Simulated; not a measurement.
# Single-point calculation, with input and output: C21O (part 1 of 2)

- system: C21O (slab, 22 atoms in the cell)
- method: DFT PBE, scalar-relativistic, plane waves, PAW, PAW set soft_1, no spin polarisation

The structure derives from a Materials Project entry.

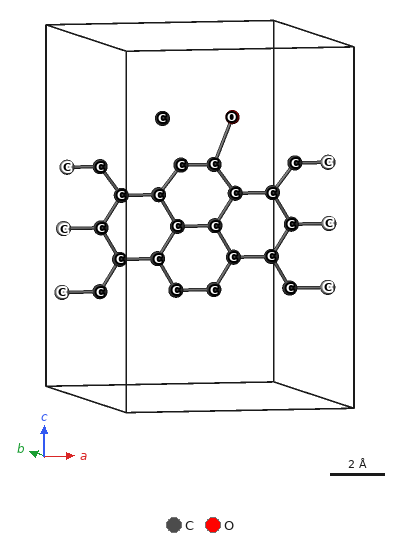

*The structure as given in the input (ball-and-stick view of the cell of the calculation, with the vacuum cut short, seen slightly off an axis; neighbours outside the cell are drawn fainter). An atom can appear more than once, as a periodic image.*

### Summary

```csv
quantity,value
outcome,converged
electrons treated,90
free energy,−5809.7205 eV
"vacuum level above the Fermi level, top face",6.65 eV
"vacuum level above the Fermi level, bottom face",6.12 eV
Fermi energy,−4.787 eV
gap on the k-point mesh,0.13 eV
work function (upper face),6.65 eV
largest force (length of the vector),10.280 eV/Å
hardware,"2 threads of Arm Neoverse V2, 24 GiB of memory available, shared host"
wall time,63 s (CPU time 2.1 min)
peak memory,1.9 GiB
```

### Remarks

The program warns: the exchange-correlation potential is rough where the density is thin.

### Input
```yaml
crystal:
  lattice:
    - [8.543671541, 0.0, 0.0]
    - [-2.1359178852, 8.6110540228, 0.0]
    - [0.0, 0.0, 22.7788021125]
  atoms:
    - { symbol: C, position: [0.0782061927, 0.9794914374, 0.1756018591] }
    - { symbol: C, position: [0.5782061927, 0.9794914374, 0.1756018591] }
    - { symbol: C, position: [0.411539526, 0.9794914374, 0.1756018591] }
    - { symbol: C, position: [0.911539526, 0.9794914374, 0.1756018591] }
    - { symbol: C, position: [0.323079052, 0.9589828748, 0.2291807063] }
    - { symbol: C, position: [0.823079052, 0.9589828748, 0.2291807063] }
    - { symbol: C, position: [0.1564123854, 0.9589828748, 0.2291807063] }
    - { symbol: C, position: [0.6564123854, 0.9589828748, 0.2291807063] }
    - { symbol: C, position: [0.066902148, 0.9383829197, 0.2826780619] }
    - { symbol: C, position: [0.566902148, 0.9383829197, 0.2826780619] }
    - { symbol: C, position: [0.4022889822, 0.9383827205, 0.2826780667] }
    - { symbol: C, position: [0.9022889822, 0.9383827205, 0.2826780667] }
    - { symbol: C, position: [0.3111131012, 0.9176688902, 0.3364248527] }
    - { symbol: C, position: [0.8111131012, 0.9176688902, 0.3364248527] }
    - { symbol: C, position: [0.1477210487, 0.9176689025, 0.3364247701] }
    - { symbol: C, position: [0.6477210487, 0.9176689025, 0.3364247701] }
    - { symbol: C, position: [0.047369728, 0.89879586, 0.3853930037] }
    - { symbol: C, position: [0.547369728, 0.89879586, 0.3853930037] }
    - { symbol: C, position: [0.4020261943, 0.8987951271, 0.385393493] }
    - { symbol: C, position: [0.9020261943, 0.8987951271, 0.385393493] }
    - { symbol: C, position: [0.3210754823, 0.8987954936, 0.4626578217] }
    - { symbol: O, position: [0.6283204399, 0.8987954936, 0.4626578217] }
basis:
  ecutwfc: 420
kpoints:
  mp_grid: { grid: [4, 3, 1] }
hamiltonian:
  xc: pbe
  pseudopotentials: { kind: paw, paw: { folder: soft_1 } }
scf:
  occupations: { method: gaussian, width: 0.1 }
output:
  forces: true
  eigenvalues: true
  write_density: true
  write_potential: true
  elf: true
  volumetric_format: npy
efield:
  axis: 3
  dipole_correction: true
  ramp_width: 0.04
```

Command:
```bash
dft run input.yaml --threads 2 --pin off --max-ram 6144MiB --backend cpu --events-out ev --progress --plain --runs-dir out
```

### What the program printed
```
Engine: dft, aarch64-unknown-linux-gnu
Pseudopotentials: kind: paw
Pseudopotential: C, paw, valence charge 4, recommended cutoff 420 eV (normal), [file]
Pseudopotential: O, paw, valence charge 6, recommended cutoff 420 eV (normal), [file]
Functional definition: PBE
  parameter kappa = 0.804
  parameter beta = 0.06672455060314922
  exchange = pbe_x(kappa = kappa, mu = beta*pi^2/3)
  correlation = pbe_c(beta = beta)
Crystal: 22 atoms, lattice volume = 1675.837 Å³
Basis set: ecut = 420 eV, 32781 PW (Γ), exchange–correlation on 120×120×320 points (8 copies of the dense FFT grid, shifted against one another)
Bands: 67, of which v1, the nominal top of the filled ones, is band 45 counted from 1 (44 counted from 0)
Symmetry: 1 space group operations
Space group: P1 (ITA 1), of the structure as read, at distance tolerance 1.2e-4 Å
k-points: 7 of 12 (time reversal used)
Non-local potential: C, projectors of the file, l = 0: 2, l = 1: 2, l = 2: 1
Non-local potential: O, projectors of the file, l = 0: 2, l = 1: 2, l = 2: 1
PAW form: soft (Blöchl's): semilocal exchange-correlation on the pseudo side does not see the compensation charge
PAW one-centre angular grid: C, 110 points (default); XC on 64 Gauss nodes
PAW one-centre angular grid: O, 110 points (default); XC on 64 Gauss nodes
Initial density: superposition of atomic densities (neutral atoms: chi_scale 0, normalization atom)
Initial wavefunctions: pseudopotential atomic-orbital guess
Functional: x = pbe(κ = 0.804, μ = 0.2195149727645171), c = pbe(β = 0.06672455060314922)
SCF iter   1: F=—  HF=-5824.109879 eV  |F-HF|=—  |Δ(HF+E_count)|=         —  Δρ=4.81e-2  dr2=4.51e1  ethr=3.10e-3  p=-0.000 e·Å  D=-1.39e-7 V/Å  ΔV_dip=0.00 eV  dr2_dipole=4.89e-4  V_vac-E_F(+/−)=8.26/8.26 eV  ⟨swp⟩=11.6  Hψ=2888  notcnv=0  defer=34
efield: sawtooth ramp at fractional position 0.7991 (placed from the atoms, in the widest stretch of the axis that holds none; the zero of the levels goes with the place), width 0.0400; the density the first Hamiltonian is built on has a dipole p = -0.000 e·Å; the dipole correction subtracts the counter field D = -1.39e-7 V/Å, which shifts the + side's vacuum level by +0.00 eV against the − side's; the planar-averaged density in the ramp window peaks in size at 3.0e-7 e/Å³
preconditioner: auto → LDOS  [metal: Δε(μ)=0.041 eV  Ē_g=12.444 eV  σ=0.100 eV  W_gap=0.23  n_scr=136 (ndim 8)  ℏωp=8.2 eV  f_vac=0.778  D(μ)=5.45/eV (n_scr^D=8)  β→1.0]
SCF iter   2: F=—  HF=-5845.263190 eV  |F-HF|=—  |Δ(HF+E_count)|=    2.12e1  Δρ=8.73e-2  dr2=2.32e2  ethr=3.10e-3  p=1.217 e·Å  D=1.31e-1 V/Å  ΔV_dip=-2.99 eV  dr2_dipole=1.03e0  V_vac-E_F(+/−)=3.29/6.28 eV  ⟨swp⟩=4.4  Hψ=1324  notcnv=0  defer=103  recentre
SCF iter   3: F=—  HF=-5814.179122 eV  |F-HF|=—  |Δ(HF+E_count)|=    3.11e1  Δρ=2.91e-2  dr2=2.14e1  ethr=3.10e-3  p=-0.074 e·Å  D=-7.95e-3 V/Å  ΔV_dip=0.18 eV  dr2_dipole=4.70e-2  V_vac-E_F(+/−)=7.17/6.98 eV  ⟨swp⟩=4.0  Hψ=1150  notcnv=0  defer=98
SCF iter   4: F=—  HF=-5810.098294 eV  |F-HF|=—  |Δ(HF+E_count)|=    4.08e0  Δρ=9.80e-3  dr2=2.70e0  ethr=3.10e-3  p=0.161 e·Å  D=1.73e-2 V/Å  ΔV_dip=-0.39 eV  dr2_dipole=5.09e-2  V_vac-E_F(+/−)=5.91/6.30 eV  ⟨swp⟩=3.7  Hψ=957  notcnv=0  defer=101
SCF iter   5: F=—  HF=-5809.838641 eV  |F-HF|=—  |Δ(HF+E_count)|=   2.60e-1  Δρ=5.41e-3  dr2=1.61e0  ethr=3.00e-3  p=0.097 e·Å  D=1.05e-2 V/Å  ΔV_dip=-0.24 eV  dr2_dipole=4.90e-1  V_vac-E_F(+/−)=6.16/6.40 eV  ⟨swp⟩=3.3  Hψ=525  notcnv=0  defer=99
SCF iter   6: F=—  HF=-5809.742102 eV  |F-HF|=—  |Δ(HF+E_count)|=   9.65e-2  Δρ=3.02e-3  dr2=2.38e-1  ethr=1.79e-3  p=-0.033 e·Å  D=-3.52e-3 V/Å  ΔV_dip=0.08 eV  dr2_dipole=6.19e-2  V_vac-E_F(+/−)=6.34/6.26 eV  ⟨swp⟩=2.6  Hψ=510  notcnv=0  defer=95
SCF iter   7: F=—  HF=-5809.775297 eV  |F-HF|=—  |Δ(HF+E_count)|=   3.32e-2  Δρ=5.17e-3  dr2=8.39e-1  ethr=2.64e-4  p=-0.239 e·Å  D=-2.58e-2 V/Å  ΔV_dip=0.59 eV  dr2_dipole=5.36e-2  V_vac-E_F(+/−)=6.64/6.05 eV  ⟨swp⟩=2.0  Hψ=773  notcnv=0  defer=95  recentre
SCF iter   8: F=—  HF=-5809.728321 eV  |F-HF|=—  |Δ(HF+E_count)|=   4.70e-2  Δρ=2.25e-3  dr2=1.08e-1  ethr=2.64e-4  p=-0.152 e·Å  D=-1.64e-2 V/Å  ΔV_dip=0.37 eV  dr2_dipole=6.68e-4  V_vac-E_F(+/−)=6.54/6.16 eV  ⟨swp⟩=2.0  Hψ=764  notcnv=0  defer=95
SCF iter   9: F=—  HF=-5809.721446 eV  |F-HF|=—  |Δ(HF+E_count)|=   6.88e-3  Δρ=9.81e-4  dr2=1.95e-2  ethr=1.21e-4  p=-0.198 e·Å  D=-2.14e-2 V/Å  ΔV_dip=0.49 eV  dr2_dipole=8.79e-4  V_vac-E_F(+/−)=6.61/6.13 eV  ⟨swp⟩=2.0  Hψ=405  notcnv=0  defer=95
SCF iter  10: F=—  HF=-5809.720281 eV  |F-HF|=—  |Δ(HF+E_count)|=   1.16e-3  Δρ=4.74e-4  dr2=5.07e-3  ethr=2.16e-5  p=-0.208 e·Å  D=-2.25e-2 V/Å  ΔV_dip=0.51 eV  dr2_dipole=1.17e-6  V_vac-E_F(+/−)=6.64/6.13 eV  ⟨swp⟩=2.0  Hψ=468  notcnv=0  defer=95
SCF iter  11: F=—  HF=-5809.720345 eV  |F-HF|=—  |Δ(HF+E_count)|=   6.40e-5  Δρ=1.52e-4  dr2=7.56e-4  ethr=5.64e-6  p=-0.214 e·Å  D=-2.31e-2 V/Å  ΔV_dip=0.53 eV  dr2_dipole=1.04e-4  V_vac-E_F(+/−)=6.65/6.12 eV  ⟨swp⟩=1.7  Hψ=440  notcnv=0  defer=95
SCF iter  12: F=—  HF=-5809.720525 eV  |F-HF|=—  |Δ(HF+E_count)|=   1.80e-4  Δρ=3.54e-5  dr2=3.14e-5  ethr=8.40e-7  p=-0.213 e·Å  D=-2.30e-2 V/Å  ΔV_dip=0.52 eV  dr2_dipole=4.64e-7  V_vac-E_F(+/−)=6.65/6.12 eV  ⟨swp⟩=2.1  Hψ=462  notcnv=0  defer=95
SCF iter  13: F=—  HF=-5809.720459 eV  |F-HF|=—  |Δ(HF+E_count)|=   6.63e-5  Δρ=2.36e-5  dr2=1.39e-5  ethr=3.49e-8  p=-0.213 e·Å  D=-2.30e-2 V/Å  ΔV_dip=0.52 eV  dr2_dipole=2.12e-7  V_vac-E_F(+/−)=6.65/6.12 eV  ⟨swp⟩=2.0  Hψ=578  notcnv=0  defer=95
SCF iter  14: F=—  HF=-5809.720471 eV  |F-HF|=—  |Δ(HF+E_count)|=   1.24e-5  Δρ=7.36e-6  dr2=1.41e-6  ethr=1.54e-8  p=-0.213 e·Å  D=-2.30e-2 V/Å  ΔV_dip=0.52 eV  dr2_dipole=2.04e-8  V_vac-E_F(+/−)=6.65/6.12 eV  ⟨swp⟩=1.3  Hψ=376  notcnv=0  defer=95
SCF iter  15: F=—  HF=-5809.720473 eV  |F-HF|=—  |Δ(HF+E_count)|=   1.35e-6  Δρ=2.52e-6  dr2=1.44e-7  ethr=1.57e-9  p=-0.213 e·Å  D=-2.30e-2 V/Å  ΔV_dip=0.52 eV  dr2_dipole=1.51e-8  V_vac-E_F(+/−)=6.65/6.12 eV  ⟨swp⟩=2.1  Hψ=598  notcnv=0  defer=95
SCF iter  16: F=-5809.720473 eV  HF=-5809.720473 eV  |F-HF|=1.95e-7  |Δ(HF+E_count)|=   3.52e-7  Δρ=1.36e-6  dr2=4.00e-8  ethr=1.11e-10  p=-0.213 e·Å  D=-2.30e-2 V/Å  ΔV_dip=0.52 eV  dr2_dipole=7.62e-10  V_vac-E_F(+/−)=6.65/6.12 eV  ⟨swp⟩=33.0  Hψ=5230  notcnv=0
SCF 1 converged in 16 iterations: F = -5809.720473 eV  dr2 = 4.00e-8
  greatest PAW one-centre occupation: 0.882 electrons in one spin orbital (limit 2), on the O atom at site 21 (counted from 0), in its partial waves of l = 0
```

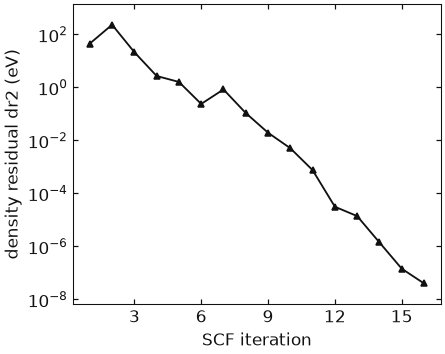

*Convergence of the self-consistent field: density residual dr2 against the SCF iteration.*

The residual falls unevenly and jumps up by a factor of two or more 2 times on the way down.
